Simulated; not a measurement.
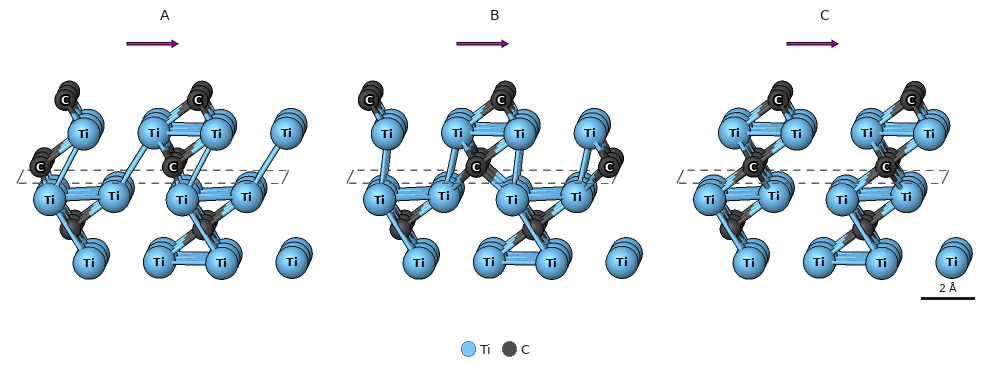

Solid Ti2C (R-3m): the crystal above a cut along the (0 1 2) plane of the conventional cell (between a plane of Ti below and one of C above, 1.22 Å apart) is slid rigidly by fractions of an in-plane lattice vector 5.09 Å long (a generalised stacking fault). One cut stands in each cell, which starts 9.9 Å high; nothing is relaxed, and the dashed outline marks the cut, the arrow on top the direction of slip. A ball-and-stick model of the layers on both sides of the cut, seen from the side, nearly along the cut plane.

These are results of an electronic-structure code, DFT PBEsol, scalar-relativistic, plane waves, PAW, not measurements. (plane-wave cutoff 420 eV; k-point mesh 9 × 15 × 5; occupations gaussian; smearing width 0.15 eV; no spin polarisation). Energies (free energies at the smearing named) are counted from the relaxed crystal.

> Rank the frames from lowest to highest energy.

Lowest first: C (the slip 0.00, 0 mJ/m²), B (the slip 0.40, 2231 mJ/m²), A (the slip 0.60, 10530 mJ/m²). Over the whole scan: the curve starts and ends at zero, since a full lattice vector restores the crystal. Its highest computed point is 10530 mJ/m² at slip 0.60. The points are too sparse to place its extrema closely. Relaxation across the fault would lower the values.

Run times: 4 of the runs behind this (PBEsol single point; inputs of 12 atoms) took 66 s to 2.1 min of wall time each, on 2 threads of Arm Neoverse V2. Launch command: `dft run input.yaml --threads 2 --pin off --max-ram 5120MiB --backend cpu --events-out ev --progress --plain --runs-dir out`. The hosts were shared, and the program was a development build.
